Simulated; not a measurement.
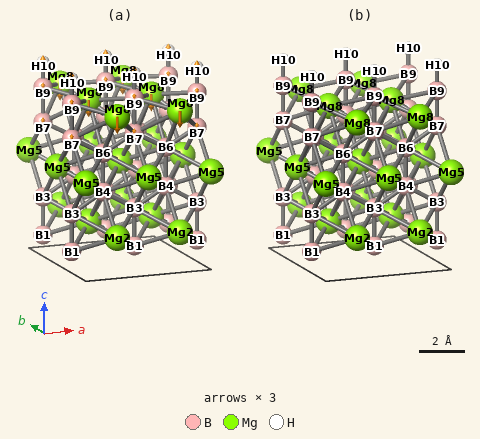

The structure of a slab of composition Mg3B6H (cut from the P6/mmm phase) before (left) and after (right) a constrained relaxation, at one scale. The orange arrows give the displacements, magnified 3 times.

Style: ball-and-stick. Shown: the 2 × 2 repeat of the cell, outlined in the plane, without the vacuum, slightly off an axis.

Case: H put at a top B site. The slab is the (1 0 0) face of MgB2 with H on it. 4 atoms are held fixed.

Theory: DFT PBEsol, scalar-relativistic, plane waves, PAW. Settings: plane-wave cutoff 420 eV; k-point mesh 9 × 8 × 1; occupations gaussian; smearing width 0.1 eV; no spin polarisation; dipole correction; atoms relaxed in a fixed cell; force threshold 0.03 eV/Å; at most 70 steps.

**What changed between the two?**

Over 4 geometry steps the energy falls by 0.205 eV per cell of the calculation. Largest force component left free by the constraints: 1.2 eV/Å at the start, 0.0056 eV/Å at the end. The largest move is that of Mg8, 0.27 Å along the normal (−c). By element the largest moves are Mg 0.27 Å, H 0.11 Å, B 0.07 Å. The lattice vectors keep their values. Among the contacts that change: B6–Mg8 2.719 → 2.539 Å, B7–Mg8 2.651 → 2.506 Å, Mg5–B7 2.433 → 2.508 Å, Mg8–B9 2.354 → 2.429 Å. Bond angles that change, for instance: Mg8–B9–Mg8 162.5° → 146.7°, Mg8–B9–H10 98.8° → 106.7°, B7–B9–Mg8 81.2° → 73.3°.

Limits of the set-up: the periodic images lie only 3.1 Å apart, so the values are limited by the cell's size.

The PBEsol relaxation behind this (10 atoms in its input) took 3.5 min of wall time on one thread (processor not recorded). The program was a development build.
